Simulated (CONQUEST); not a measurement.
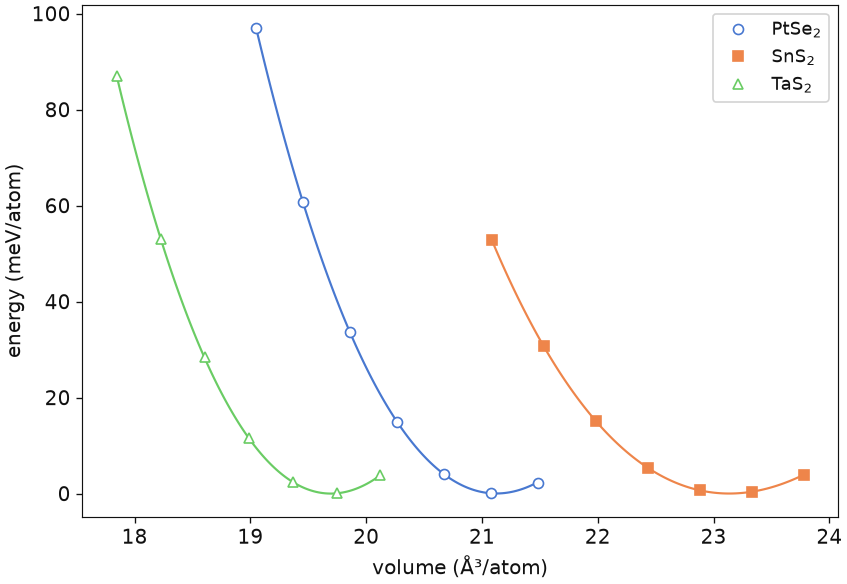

The plot gives the computed energy against volume, with one curve for each compound, for PtSe₂, SnS₂ and TaS₂ (all in space group P-3m1 (No. 164)).

Calculation (CONQUEST 1.3): DFT in numerical atomic orbitals with pseudopotentials, no spin polarisation; energies at scaled volumes of the given cell, shape and fractions fixed, counted from the fit's minimum, third-order Birch-Murnaghan fit. Level: PBEsol.

occupations Fermi–Dirac; smearing width 0.05 eV; potentials PseudoDojo NC PBEsol.

Settings that differ: PtSe2: k mesh 7×5×4; SnS2: k mesh 7×5×4; TaS2: k mesh 8×5×5.

Q: Order the curves by fitted equilibrium volume, smallest first.

A: TaS₂ 19.695, PtSe₂ 21.124, SnS₂ 23.135 Å³/atom.

Q: Order the curves by fitted bulk modulus, smallest first.

A: SnS₂ 74.8, PtSe₂ 128.3, TaS₂ 136.8 GPa.

Limits of the calculation: spin-orbit coupling left out, heavy elements (PtSe2); the atomic fractions, and in a volume scan the shape, are frozen while scaling, which makes layered, chain and framework solids too stiff.

The computed values:

PtSe₂:
| volume (Å³/atom) | energy (meV/atom) |
| --- | --- |
| 19.05 | 97.03 |
| 19.45 | 60.68 |
| 19.86 | 33.68 |
| 20.27 | 14.88 |
| 20.67 | 4.00 |
| 21.08 | 0.18 |
| 21.48 | 2.29 |

SnS₂:
| volume (Å³/atom) | energy (meV/atom) |
| --- | --- |
| 21.09 | 52.75 |
| 21.53 | 30.66 |
| 21.98 | 15.02 |
| 22.43 | 5.41 |
| 22.88 | 0.75 |
| 23.33 | 0.27 |
| 23.78 | 3.93 |

TaS₂:
| volume (Å³/atom) | energy (meV/atom) |
| --- | --- |
| 17.85 | 87.03 |
| 18.23 | 53.03 |
| 18.60 | 28.37 |
| 18.98 | 11.56 |
| 19.36 | 2.40 |
| 19.74 | 0.10 |
| 20.12 | 3.83 |

Time and hardware: 3 timed runs behind this (PBEsol equation of state) needed 5.1 to 8.3 min of wall time each, on one thread of AMD EPYC 9R45 (Zen 5) or Intel Xeon Platinum 8375C (Ice Lake). The hosts were shared, so the times are rough.
